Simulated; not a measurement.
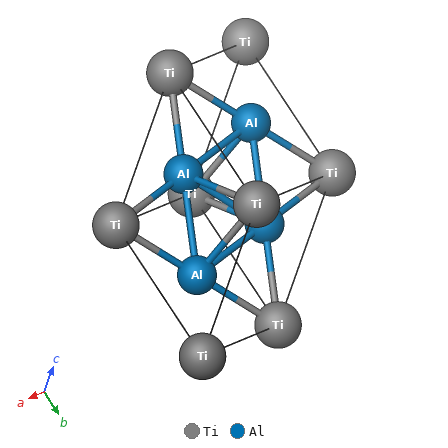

System: TiAl₃, space group I4/mmm (No. 139). The picture shows the cell.

Starting cell:
```yaml
crystal:
  lattice:
    - [-1.90777, 1.90777, 4.27700]
    - [1.90777, -1.90777, 4.27700]
    - [1.90777, 1.90777, -4.27700]
  atoms:
    - { symbol: Ti, position: [0.00000, 0.00000, 0.00000] }
    - { symbol: Al, position: [0.50000, 0.50000, 0.00000] }
    - { symbol: Al, position: [0.75000, 0.25000, 0.50000] }
    - { symbol: Al, position: [0.25000, 0.75000, 0.50000] }
```

Method: deformation of a crystal at fixed volume, lengths along the axis scaled against those across it, fractional coordinates fixed, by plane-wave density functional theory with PAW datasets, free energies less that of the undisturbed cell; scalar-relativistic. Level: PBEsol, no spin polarisation.

wave cutoff 420 eV; k mesh 20×20×20; occupations Gaussian; smearing width 0.15 eV; k shift (0, 0, 0) (mesh steps); start relaxed; path tetragonal; axis direction (0, 0, 1) (Cartesian unit vector).

Predict the energy change against relative axial ratio. The relative axial ratio takes the values 0.85, 0.92, 0.96, 1.00, 1.10, 1.20.

The energy change is 134 meV/atom at relative axial ratio 0.85 and 219 meV/atom at 1.20; the lowest computed point is at relative axial ratio 1.00 (0 meV/atom), and no other minimum shows.

```
axial ratio relative to the start  energy change (meV/atom)
                             0.85                       134
                             0.92                        39
                             0.96                        10
                             1.00                         0
                             1.10                        59
                             1.20                       219
```

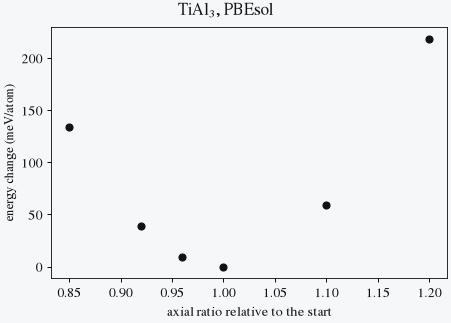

Note: the atomic fractions, and in a volume scan the shape, are frozen while scaling, which makes layered, chain and framework solids too stiff.

Run times: 6 of the runs behind this (PBEsol single point; inputs of 4 atoms) took 14 to 21 s of wall time each (median 18 s), on one thread of Intel Xeon 6975P-C (Granite Rapids). Launch command: `dft run input.yaml --threads 1 --pin off --max-ram 2560MiB --backend cpu --events-out ev --progress --plain --runs-dir out`. The hosts were shared with other jobs. The program was a development build.
